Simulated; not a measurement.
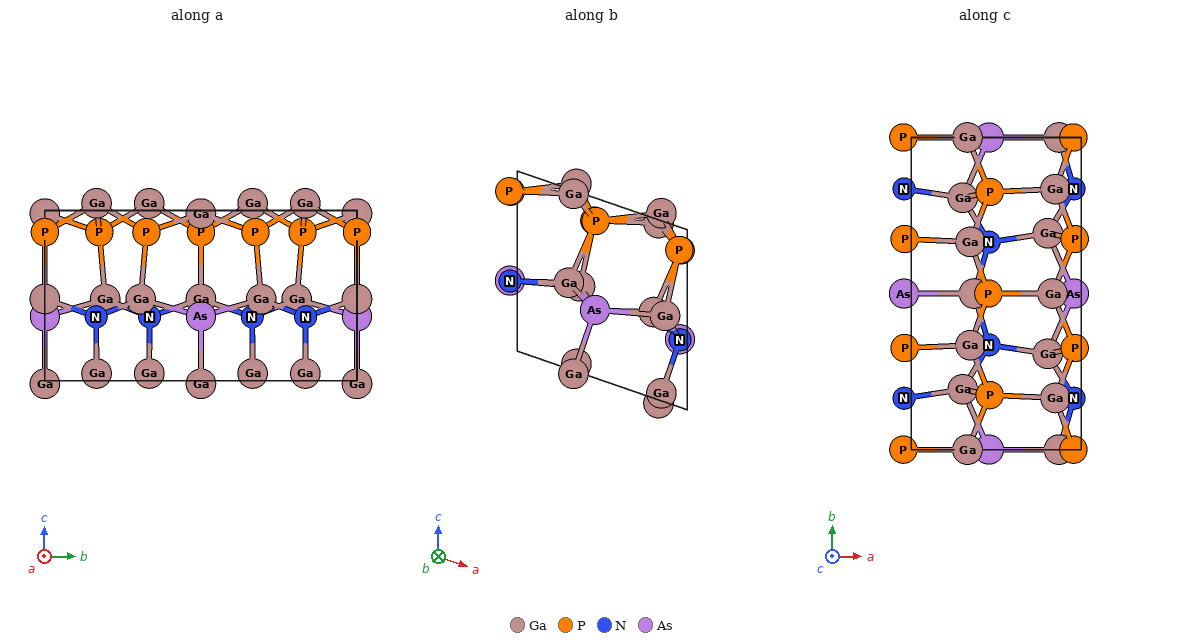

We look at a ball-and-stick model of the crystal along the a axis, along the b axis and along the c axis. Atoms at the boundary of the conventional unit cell (the box) are drawn once for each face, edge or corner they touch.

Unit-cell dimensions: a = 6.306 Å, b = 10.944 Å, c = 6.313 Å, α = 90.00°, β = 109.04°, γ = 90.00°.

Contacts drawn as bonds: As–Ga up to 3.12 Å, Ga–N up to 2.51 Å, Ga–P up to 2.92 Å (cut-off distances).

Work out the formula from the picture.

Answer. Ga6AsP3N2. The cell holds 12 Ga, 2 As, 6 P, 4 N, counting shared atoms by their share.

What are the crystal system and the lattice centring?

Answer. Base-centred monoclinic.

Describe the environment of the N atoms.

Answer. Each N has four Ga in a tetrahedral arrangement at about 2.0 to 2.1 Å.

What is the topology of the bonding, in broad terms?

Answer. The bonds build a three-dimensional framework.

The cell started as a structure listed in the Materials Project, with elements exchanged, so it need not be a known form of the compound. Relaxation method: unnamed code, DFT PBEsol, scalar-relativistic, plane waves, PAW.

A run of the PBEsol cell relaxation behind this (12 atoms in its input) took 16 min on 2 threads of Arm Neoverse V1, with a peak memory of 1.4 GiB. Launch command: `dft run input.yaml --threads 2 --pin off --max-ram 5120MiB --backend cpu --events-out ev --progress --plain --runs-dir out`. The host was shared, and the program was a development build.
